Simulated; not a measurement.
# Energy of Al₃GaN₄ along a shift of atoms along one path

System: Al₃GaN₄ (8 atoms in the cell).
Method: DFT PBE, scalar-relativistic, plane waves, PAW, no spin polarisation.

The 8 runs differ only in the geometry, by a shift of atoms along one path in a fixed cell. The shift s is measured from run 5: Ga4 moves along the Cartesian direction (0.71, −0.71, 0.00). The structure derives from a Materials Project entry.

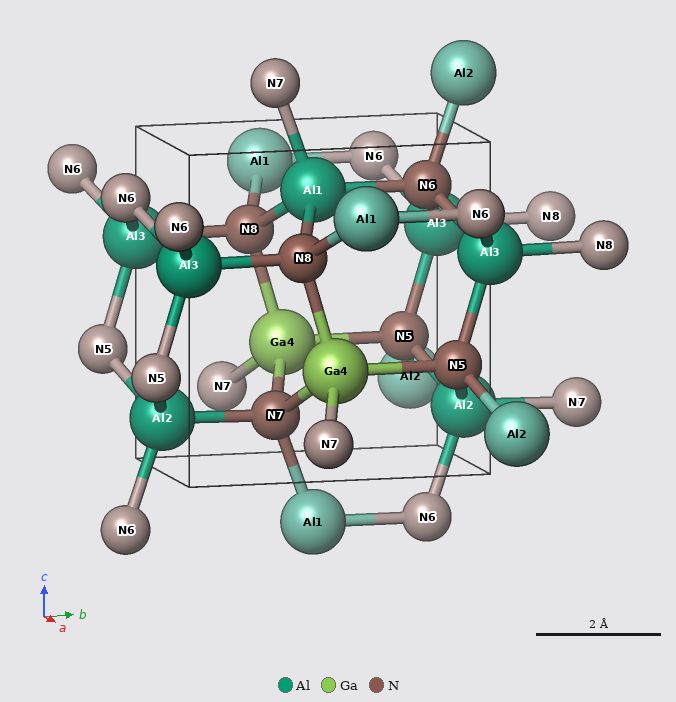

Figure 1. The structure of run 5 (ball-and-stick view of the cell of the calculation, set on other vectors, seen slightly off an axis; neighbours outside the cell are drawn fainter; atoms are numbered from 1 in the order of the input).

### Input of run 5
```yaml
crystal:
  lattice:
    - [5.0830036552, 0.0, -0.0001787476]
    - [0.0, 3.1510559615, 0.0]
    - [-0.0035781495, 0.0, 5.4553981688]
  atoms:
    - { symbol: Al, position: [0.5001730937, 0.5, 0.1672992374] }
    - { symbol: Al, position: [0.0006527181, 0.5, 0.8350343132] }
    - { symbol: Al, position: [0.0009449671, 0.0, 0.3314836933] }
    - { symbol: Ga, position: [0.5202746362, -0.0336604676, 0.6662210075] }
    - { symbol: "N", position: [0.1100961161, 0.0, 0.6662733443] }
    - { symbol: "N", position: [0.1228290361, 0.5, 0.1671683463] }
    - { symbol: "N", position: [0.6258355402, 0.5, 0.841234153] }
    - { symbol: "N", position: [0.6236596923, 0.0, 0.3252875887] }
basis:
  ecutwfc: 420
kpoints:
  mp_grid: { grid: [6, 8, 4] }
hamiltonian:
  xc: pbe
scf:
  occupations: { method: gaussian, width: 0.05 }
output:
  forces: true
  stress: true
  eigenvalues: true
```

Command:
```bash
dft run input.yaml --threads 2 --pin off --max-ram 5120MiB --backend cpu --events-out ev --progress --plain --runs-dir out
```

Run 4 differs from it as follows:
```diff
-    - { symbol: Ga, position: [0.5202746362, -0.0336604676, 0.6662210075] }
+    - { symbol: Ga, position: [0.4889744365, 0.0168302338, 0.6662199819] }
```

### Results, with one run withheld

```csv
run,shift s of Ga4 (Å),"free energy per atom, from the lowest run given (meV)",pressure (GPa),gap on the mesh (eV),force along the path (eV/Å)
1,−0.4500,61.35,2.31,2.83,4.354
2,−0.3750,25.61,1.30,3.00,3.272
3,−0.3000,0.00,0.57,3.15,2.192
4,−0.2250,?,?,?,?
5,0.0000,1.03,0.77,3.29,−2.359
6,0.0750,29.16,1.71,3.23,−3.661
7,0.1125,47.94,2.33,3.20,−4.356
8,0.1500,70.05,3.05,3.18,−5.084
```

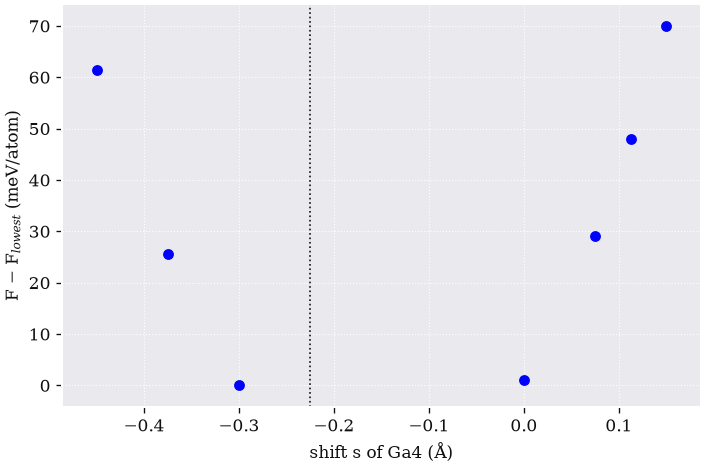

Figure 2. Free energy per atom of the runs given; the dotted line marks run 4.

What should run 4 give?

A cubic polynomial in the coordinate, fitted to the 7 runs given, misses them by at most 0.18 meV per atom. With x = s + 0.1125, it reads F = −19.987 + 72.634 x + 984.35 x² + 165.21 x³ (meV per atom). At run 4 it gives −15.94 meV per atom, and the run itself gives −15.47. The slope of the fit gives a force −dF/ds of 1.141 eV/Å along the path (summed over the atoms that move), and the printed forces give 1.107 eV/Å. The fit has its minimum at s = −0.1497 Å. The gap on the mesh lies between 2.83 eV (run 1) and 3.29 eV (run 4); run 4 has 3.29 eV. These are gaps of this functional on this mesh, which can miss the band edges; they aren't the measured gap.

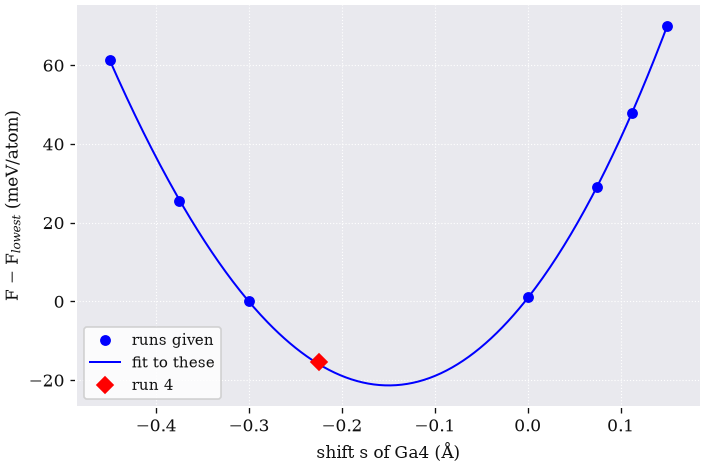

Figure 3. The fit and the withheld run.

### Output, shortened to warnings, some set-up lines, iterations and results (run 4)
```
Basis set: ecut = 420 eV, 1701 PW (Γ), exchange–correlation on 72×48×80 points (8 copies of the dense FFT grid, shifted against one another)
Symmetry: 1 space group operations
k-points: 100 of 192 (time reversal used)
Initial density: superposition of atomic densities (neutral atoms: chi_scale 0, normalization atom), corrected by the library's trained network
[...]
SCF iter   1: F=—  HF=-6940.598706 eV  |F-HF|=—  |Δ(HF+E_count)|=         —  Δρ=1.37e-3  dr2=3.03e-3  ethr=1.77e-3  ⟨swp⟩=6.4  Hψ=14249  notcnv=0  defer=25
SCF iter   2: F=—  HF=-6940.598668 eV  |F-HF|=—  |Δ(HF+E_count)|=   3.77e-5  Δρ=7.51e-4  dr2=7.02e-4  ethr=7.21e-6  ⟨swp⟩=2.2  Hψ=5603  notcnv=0  defer=46
SCF iter   3: F=—  HF=-6940.598662 eV  |F-HF|=—  |Δ(HF+E_count)|=   5.58e-6  Δρ=2.87e-4  dr2=1.63e-4  ethr=1.67e-6  ⟨swp⟩=2.7  Hψ=5002  notcnv=0  defer=7
SCF iter   4: F=—  HF=-6940.598632 eV  |F-HF|=—  |Δ(HF+E_count)|=   3.07e-5  Δρ=8.55e-5  dr2=8.74e-6  ethr=3.88e-7  ⟨swp⟩=2.0  Hψ=4272  notcnv=0  defer=7
SCF iter   5: F=—  HF=-6940.598285 eV  |F-HF|=—  |Δ(HF+E_count)|=   3.46e-4  Δρ=4.57e-5  dr2=1.35e-6  ethr=2.08e-8  ⟨swp⟩=2.0  Hψ=4640  notcnv=0  defer=7
SCF iter   6: F=—  HF=-6940.598285 eV  |F-HF|=—  |Δ(HF+E_count)|=   7.91e-8  Δρ=1.53e-5  dr2=1.76e-7  ethr=3.22e-9  ⟨swp⟩=2.0  Hψ=4661  notcnv=0  defer=7
SCF iter   7: F=-6940.598286 eV  HF=-6940.598286 eV  |F-HF|=7.00e-9  |Δ(HF+E_count)|=   8.28e-9  Δρ=5.17e-6  dr2=1.68e-8  ethr=2.38e-10  ⟨swp⟩=7.9  Hψ=11818  notcnv=0
SCF 1 converged in 7 iterations: F = -6940.598286 eV  dr2 = 1.68e-8
SCF converged after 7 iterations
Free energy (F): -6940.598286 eV
Harris-Foulkes:  -6940.598286 eV  (|F-HF|=7.00e-9)
Internal energy: -6940.598286 eV  (E = F + TS)
E sigma→0 (E₀):  -6940.598286 eV
Fermi energy:    9.266778 eV
--- Per-component energies (eV) ---
  E_band       = 18.348663
  E_kinetic    = 721.920725
  E_local      = -3184.270094  (includes V_loc(G=0)·N_el)
  E_nonlocal   = 640.096899
  E_hartree    = 1402.098587
  E_xc         = -433.270506
  E_vxc        = -456.689179  (∫ρ·V_xc dr)
  E_paw        = -3905.466785  (= ΣΔE_a)
  E_vpaw       = -506.908809  (= ΣTr[D̂ρ^β])
  E_aug_tail   = 0.000317  (compensation charges beyond the density's cutoff)
  E_ewald      = -2181.707428
  E_smearing   = -0.000000  (= −TS)
  E_closure    = -0.000000  (closes the sum)
  Σ components = -6940.598286   (vs F -6940.598286, Δ=0.00e0)
--- Forces (eV/Å), atoms counted from 1 ---
  atom   1  Al     0.10365971     0.03266643    -0.02691538
  atom   2  Al    -0.27501015     0.03204680     0.05064462
  atom   3  Al    -0.16860355    -0.00464989    -0.04941841
  atom   4  Ga     0.93068903    -0.63435955    -0.00484130
  atom   5  N     -0.35252110     0.04685775    -0.00802938
  atom   6  N     -0.00060014     0.00067303     0.00689676
  atom   7  N     -0.14515444     0.48114791    -0.08912405
  atom   8  N     -0.09247400     0.04561967     0.12080848
  max |Σ_I F_I| component: 2.13e-5 eV/Å
--- Stress (GPa, compression-positive) ---
        1.133475       0.533802       0.018343
        0.533803      -0.354444       0.671560
        0.018319       0.671560      -0.384538
  P = ⅓ Tr σ = 0.1315 GPa (1.315 kbar)
```

Run times: 8 timed runs behind this (PBE single point; inputs of 8 atoms) needed 11 to 20 s of wall time each (median 12 s), on 2 threads of Intel Xeon at 2.7 GHz. The hosts were shared, and the program was a development build.
